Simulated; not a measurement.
**TaS2: response to strain**

TaS2 is deformed so: equal xx and yy strain of -2 %. What stress and forces result, by LAPW, PAW and all-electron datasets made for the crystal?

Computed with an electronic-structure code (DFT LDA, scalar-relativistic, unless a step's input says otherwise).

## Step 1: The starting structure

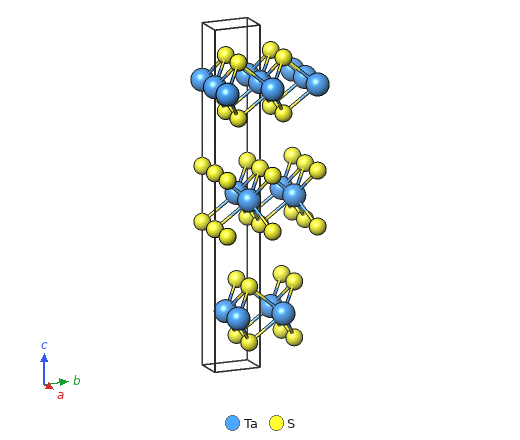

The starting structure, seen slightly off an axis (tantalum blue, sulfur yellow). 2×2×1 cells are drawn. The cell drawn here is the conventional one.

Coordinates:

```
Ta S
1.0
     1.66881    0.96349    6.32841
    -1.66881    0.96349    6.32841
     0.00000   -1.92698    6.32841
Ta S
1 2
Direct
  0.16675 0.16675 0.16675
  0.58181 0.58181 0.58181
  0.41845 0.41845 0.41845
```

Atoms are numbered in the order of the input: Ta1, S2, S3.

## Step 2: After the deformation

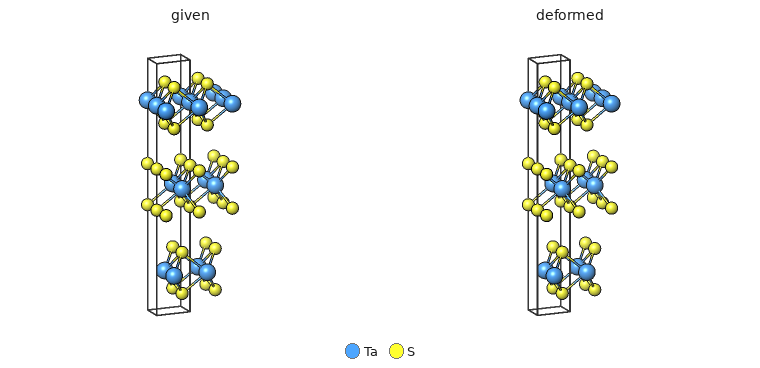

Given and deformed, at one scale.

Space group R3m before, R3m after.

## Step 3: All-electron LAPW

input.yaml

```yaml
crystal:
  lattice:
    - [1.6354367555, 0.944219851, 6.328413583]
    - [-1.6354367555, 0.944219851, 6.328413583]
    - [0.0, -1.888439702, 6.328413583]
  atoms:
    - { symbol: Ta, position: [0.16674899, 0.16674899, 0.16674899] }
    - { symbol: S, position: [0.58180508, 0.58180508, 0.58180508] }
    - { symbol: S, position: [0.41844593, 0.41844593, 0.41844593] }
kpoints:
  mp_grid: { grid: [13, 13, 13] }
  band_path:
    path:
      - [0.0, 0.0, 0.0]
      - [-0.5, -0.5, -0.5]
      - [-0.5, -0.1815077392, -0.8184922608]
      - [-0.1815077392, 0.1815077392, -0.5]
      - [0.0, 0.0, -0.5]
      - [0.0, 0.0, 0.0]
      - [0.0, 0.3407538696, -0.3407538696]
      - [-0.3407538696, 0.0, -0.6592461304]
      - [-0.5, 0.0, -0.5]
    npoints: 5
scf:
  occupations: { method: fermi_dirac, width: 0.03 }
hamiltonian:
  xc: lda
  pseudopotentials: { kind: all_electron, lapw: { basis_error: 0.001 } }
output:
  forces: true
  stress: true
  eigenvalues: true
```

Command:

```
$ dft run input.yaml --threads 1 --pin off --max-ram 6144MiB --backend cpu --events-out ev --progress --plain --runs-dir out
```

Standard output (excerpt; [...] marks lines left out):

```text
LAPW: plane waves up to 8.538 Å⁻¹, error target 1.0e-3 eV per atom; small_component_spin mean_spin; S in spheres of 1.044 Å, 14 of its electrons in bands, Dirac shells []; Ta in spheres of 1.399 Å, 43 of its electrons in bands, Dirac shells []
[...]
Pseudopotentials: kind: all_electron
Pseudopotential: Ta, LAPW, valence charge 43, Koelling and Harmon's equation, gaussian nucleus
Pseudopotential: S, LAPW, valence charge 14, Koelling and Harmon's equation, gaussian nucleus
Functional definition: SPW92
[...]
Crystal: 3 atoms, lattice volume = 58.634 Å³
Basis set: ecut = 277.73599081631653 eV, 617 PW (Γ), FFT grids on a1−a3, a2−a3, a3, exchange–correlation at level 2
Bands: 43, of which v1, the nominal top of the filled ones, is band 36 counted from 1 (35 counted from 0)
Symmetry: 6 space group operations
Space group: R3m (ITA 160), of the structure as read, at distance tolerance 3.9e-5 Å
k-points: 231 of 2197 (time reversal used)
[...]
SCF iter   1: F=—  HF=-445984.016596 eV  |F-HF|=—  |Δ(HF+E_count)|=         —  Δρ=4.15e-2  dr2=1.27e0  ethr=1.79e-3  ⟨swp⟩=2.0  Hψ=64314  notcnv=0
[...]
the basis was enlarged: its passes take 231.5 KiB over the memory plan, 1 of 1 planned eigensolver slots
[...]
SCF iter   8: F=-445983.439856 eV  HF=-445983.439856 eV  |F-HF|=1.23e-8  |Δ(HF+E_count)|=   5.60e-7  Δρ=1.53e-5  dr2=8.80e-8  ethr=4.37e-9  ⟨swp⟩=2.5  Hψ=28252  notcnv=0
[...]
NSCF: frozen V_eff on 41 k-points
SCF converged after 8 iterations
Free energy (F): -445983.439856 eV
[...]
E sigma→0 (E₀):  -445983.436146 eV
Entropy (-TS):   -0.007419 eV (-2.473 meV/atom)
Fermi energy:    11.546519 eV
[...]
--- Forces (eV/Å), atoms counted from 1 ---
  atom   1  Ta     0.00000000    -0.00000000    -0.00276818
  atom   2  S      0.00000000    -0.00000000     0.09143959
  atom   3  S      0.00000000     0.00000000    -0.08867609
[...]
--- Stress (GPa, compression-positive) ---
        0.045802       0.000000      -0.000000
        0.000000       0.045802      -0.000000
        0.000000      -0.000000      -1.115328
  P = ⅓ Tr σ = -0.3412 GPa (-3.412 kbar)
--- Band table (eV; the first three rows and the last of 231) ---
[...]
```

It took 4.9 min on 1 thread of Arm Neoverse V1, shared host; peak memory 1 GiB.

Result: pressure -0.34 GPa; no gap; largest force 0.091 eV/Å.

## Step 4: Frozen-core PAW

input.yaml

```yaml
crystal:
  lattice:
    - [1.6354367555, 0.944219851, 6.328413583]
    - [-1.6354367555, 0.944219851, 6.328413583]
    - [0.0, -1.888439702, 6.328413583]
  atoms:
    - { symbol: Ta, position: [0.16674899, 0.16674899, 0.16674899] }
    - { symbol: S, position: [0.58180508, 0.58180508, 0.58180508] }
    - { symbol: S, position: [0.41844593, 0.41844593, 0.41844593] }
kpoints:
  mp_grid: { grid: [13, 13, 13] }
scf:
  occupations: { method: fermi_dirac, width: 0.03 }
hamiltonian:
  xc: lda
  pseudopotentials: { kind: paw }
output:
  forces: true
  stress: true
  eigenvalues: true
  efg: { contact_densities: true }
  write_density: true
  write_potential: true
  elf: true
  volumetric_format: npy
```

Command:

```
$ dft run input.yaml --threads 1 --pin off --max-ram 6144MiB --backend cpu --events-out ev --progress --plain --runs-dir out
```

Standard output (excerpt; [...] marks lines left out):

```text
[...]
Ta: output.efg is read without spin–orbit coupling, which moves field gradients at and beside such atoms by some per cent and up to a factor of two; PAW files take it under magnetization.noncollinear and magnetization.spin_orbit
[...]
Pseudopotentials: kind: paw
Pseudopotential: Ta, paw, valence charge 13, recommended cutoff 420 eV (normal)
Pseudopotential: S, paw, valence charge 6, recommended cutoff 420 eV (normal)
[... 1 set-up line as earlier in the session ...]
[...]
Crystal: 3 atoms, lattice volume = 58.634 Å³
Basis set: ecut = 420 eV, 1173 PW (Γ), FFT grids on a1−a2, a2, −a2+a3
Bands: 17, of which v1, the nominal top of the filled ones, is band 13 counted from 1 (12 counted from 0)
[... 2 set-up lines as earlier in the session ...]
k-points: 231 of 2197 (time reversal used)
[...]
--- Stress (GPa, compression-positive) ---
        0.049239       0.000000       0.000000
        0.000000       0.049239      -0.000000
        0.000000      -0.000000      -1.086257
  P = ⅓ Tr σ = -0.3293 GPa (-3.293 kbar)
--- PAW observables at the nuclei: V_zz in 10²¹ V/m², potentials from the cell's mean, atoms counted from 1 ---
  atom   1  Ta V_zz =   -17.750936   η = 0.0000   by run symmetry: allowed
            electrostatic potential = -14488.186976 V   contact ρ = 8123664.869225 e/Å³
  atom   2  S  V_zz =    -3.723015   η = 0.0000   by run symmetry: allowed
            electrostatic potential = -1637.411136 V   contact ρ = 19605.895409 e/Å³
  atom   3  S  V_zz =    -3.786647   η = 0.0000   by run symmetry: allowed
            electrostatic potential = -1637.408125 V   contact ρ = 19605.884874 e/Å³
--- Band table (eV; the first three rows and the last of 231) ---
  k-point 0: bands = ["-58.6218", "-25.1954", "-25.0310", "-25.0310", "-5.1491", "-3.2455", "2.9139", "6.6831", "6.6831", "7.8699", "7.8699", "8.5580", "9.6479", "12.4858", "12.4858", "12.7023", "12.7023"]
[...]
```

Run time: 36 s. Hardware: 1 thread of Arm Neoverse V1, shared host; peak memory 0.55 GiB.

Read from it: pressure -0.33 GPa; no gap; largest force 0.096 eV/Å; Vzz Ta1 -17.75 (η = 0.00), S2 -3.72 (η = 0.00), S3 -3.79 (η = 0.00) (10²¹ V/m²).

The fields are shown in the conventional cell of this run's space group, carried over from its grid by interpolation.

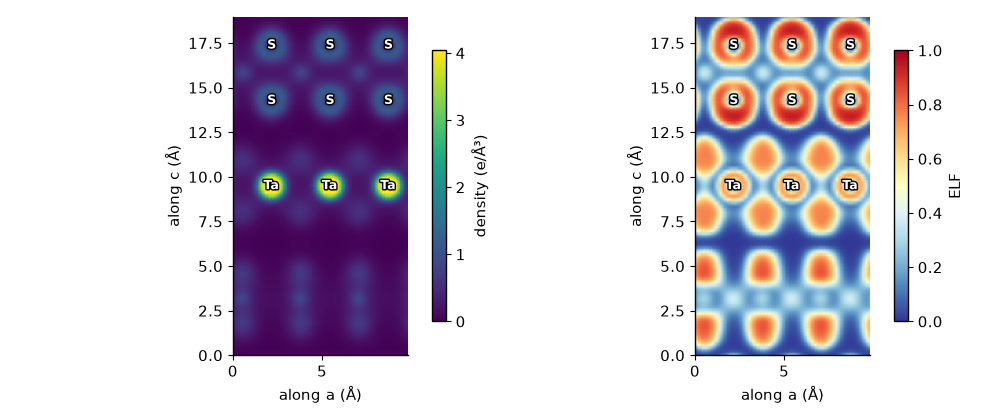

Density (left) and ELF (right) in a lattice plane of the grid's cell (edges 3.27 and 18.99 Å, at 0.333 of the third edge), which holds Ta and S. Only atoms in the plane are labelled; the density scale stops at 4.04 e/Å³. Both are smooth fields of the valence electrons: close to the nuclei they are not physical.

Maxima of ELF outside the ion cores: 0.94 beside S, off the lines to its neighbours, 0.9 Å from S; 0.87 on the S–Ta line, 0.8 Å from S; 0.87 in the shell around S, 0.7 Å from S.

## Step 5: Datasets made for this crystal

Changes to input.yaml since step 4:

```diff
@@ -15,3 +15,3 @@
   xc: lda
-  pseudopotentials: { kind: paw }
+  pseudopotentials: { kind: all_electron, datasets: crystal }
 output:
@@ -21,5 +21 @@
   efg: { contact_densities: true }
-  write_density: true
-  write_potential: true
-  elf: true
-  volumetric_format: npy
```

Command:

```
$ dft run input.yaml --threads 1 --pin off --max-ram 6144MiB --backend cpu --events-out ev --progress --plain --runs-dir out
```

Standard output (excerpt; [...] marks lines left out):

```text
[...]
band count auto-derived: 26 (N_el = 39.0; filled up to band 20; 24 by the electrons, moments and atoms)
Ta: output.efg is read without spin–orbit coupling, which moves field gradients at and beside such atoms by some per cent and up to a factor of two; PAW files take it under magnetization.noncollinear and magnetization.spin_orbit
[...]
[... 1 set-up line as earlier in the session ...]
Pseudopotential: Ta, paw, valence charge 27, recommended cutoff 400 eV (normal), Koelling and Harmon's equation, gaussian nucleus
Pseudopotential: S, paw, valence charge 6, recommended cutoff 400 eV (normal), Koelling and Harmon's equation, gaussian nucleus
[... 1 set-up line as earlier in the session ...]
[...]
Crystal: 3 atoms, lattice volume = 58.634 Å³
Basis set: ecut = 400 eV, 1071 PW (Γ), FFT grids on a1−a3, a2−a3, a3
Bands: 26, of which v1, the nominal top of the filled ones, is band 20 counted from 1 (19 counted from 0)
[...]
  atom   2  S      0.00000000     0.00000000     0.09160533
  atom   3  S      0.00000000    -0.00000000    -0.08879049
[...]
--- Stress (GPa, compression-positive) ---
        0.040120       0.000000      -0.000000
        0.000000       0.040120      -0.000000
        0.000000      -0.000000      -1.119142
  P = ⅓ Tr σ = -0.3463 GPa (-3.463 kbar)
--- PAW observables at the nuclei: V_zz in 10²¹ V/m², potentials from the cell's mean, atoms counted from 1 ---
  atom   1  Ta V_zz =   -17.177737   η = 0.0000   by run symmetry: allowed
            electrostatic potential = -14482.172816 V   contact ρ = 8119533.212258 e/Å³
  atom   2  S  V_zz =    -3.725147   η = 0.0000   by run symmetry: allowed
            electrostatic potential = -1634.118896 V   contact ρ = 19623.667482 e/Å³
  atom   3  S  V_zz =    -3.789159   η = 0.0000   by run symmetry: allowed
            electrostatic potential = -1634.115745 V   contact ρ = 19623.656827 e/Å³
--- Band table (eV; the first three rows and the last of 231) ---
[... band rows left out ...]
[...]
```

It took 2.8 min on 1 thread of Arm Neoverse V1, shared host; peak memory 2 GiB.

Result: pressure -0.35 GPa; no gap; largest force 0.092 eV/Å; Vzz Ta1 -17.18 (η = 0.00), S2 -3.73 (η = 0.00), S3 -3.79 (η = 0.00) (10²¹ V/m²).

## Step 6: Side by side

Stress (GPa, compression positive):

```
          method    xx    yy     zz    yz    xz    xy
            LAPW  0.05  0.05  -1.12  0.00  0.00  0.00
             PAW  0.05  0.05  -1.09  0.00  0.00  0.00
crystal datasets  0.04  0.04  -1.12  0.00  0.00  0.00
```

Forces (eV/Å):

```
atom  LAPW x  LAPW y  LAPW z  PAW x  PAW y   PAW z  crystal datasets x  crystal datasets y  crystal datasets z
 Ta1   0.000   0.000  -0.003  0.000  0.000  -0.003               0.000               0.000              -0.003
  S2   0.000   0.000   0.091  0.000  0.000   0.096               0.000               0.000               0.092
  S3   0.000   0.000  -0.089  0.000  0.000  -0.093               0.000               0.000              -0.089
```

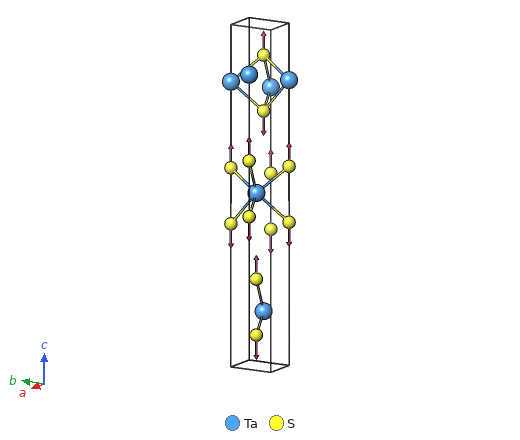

Forces of the LAPW run as arrows; the longest is 0.091 eV/Å.

| method | pressure (GPa) | largest force (eV/Å) | Vzz Ta1 (10²¹ V/m²) | Vzz S2 (10²¹ V/m²) | Vzz S3 (10²¹ V/m²) | SCF cycles, all passes |
| --- | --- | --- | --- | --- | --- | --- |
| LAPW | -0.34 | 0.091 | – | – | – | 8 |
| PAW | -0.33 | 0.096 | -17.75 | -3.72 | -3.79 | 7 |
| crystal datasets | -0.35 | 0.092 | -17.18 | -3.73 | -3.79 | 9 |

## Step 7: What came out

| quantity | value |
| --- | --- |
| pressure | LAPW -0.34, PAW -0.33, crystal datasets -0.35 GPa |
| largest shear or deviatoric stress (LAPW) | 0.77 GPa |

What this shows: The largest part of the stress beyond the pressure is 0.77 GPa in size, in the zz component; the atoms are carried along and not relaxed. No run of the undeformed cell stands beside it, so the pressure holds what the given cell had before the change. PAW: stress within 0.03 GPa of LAPW, forces within 4 meV/Å. Crystal datasets: stress within 0.01 GPa of LAPW, forces within 1 meV/Å. Spin-orbit coupling is left out, though the cell holds Ta; in elements this heavy it can shift bands and gaps by tenths of an eV. TaS2 has an odd count of electrons, so a run without spin can force a false metal and spoil its energy.
